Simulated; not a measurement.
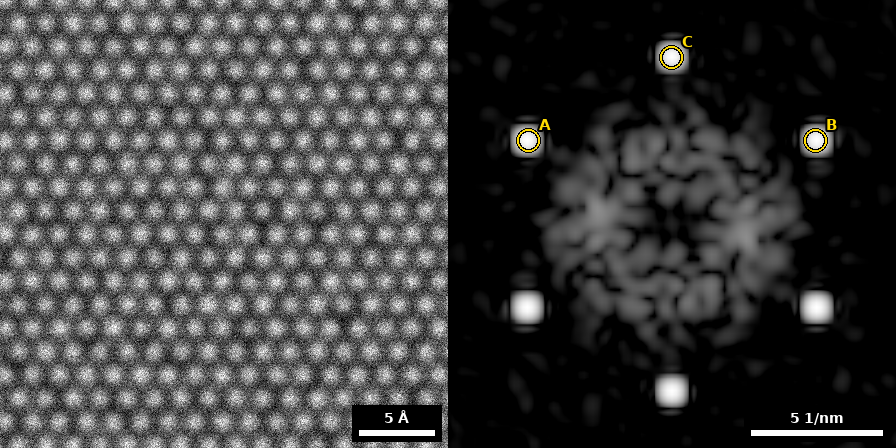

Z-contrast image of a crystal. Simulated incoherent Z contrast: every atom adds Z^1.7 spread by a probe of 1.02 Å full width; channelling and multiple scattering are left out. The probe carries 25 % of its weight in a tail 2.5 times as wide. The display is stretched by a gamma of 0.8; percentages refer to the linear signal. Shot noise and the speckle of an amorphous layer were added.

The right panel is the modulus of the image's Fourier transform on a logarithmic scale.

### Which lattice spacings do the marked spots stand for, and what angle do A and B enclose?

A: 1.6 Å, B: 1.6 Å, C: 1.6 Å; A and B enclose about 120°.

The crystal is Ta2CN (P4/mmm, No. 123) along [201]; the spots are (1 -1 -2), (-1 -1 2) and (0 -2 0). Structure used: the end point of a relaxation with the program, DFT PBE, scalar-relativistic, plane waves, PAW.

Run time: the PBE cell relaxation behind this (4 atoms in its input) took 37 s of wall time on one thread of Arm Neoverse V2, with a peak memory of 0.45 GiB. The host was shared, so the time is rough. The program was a development build.
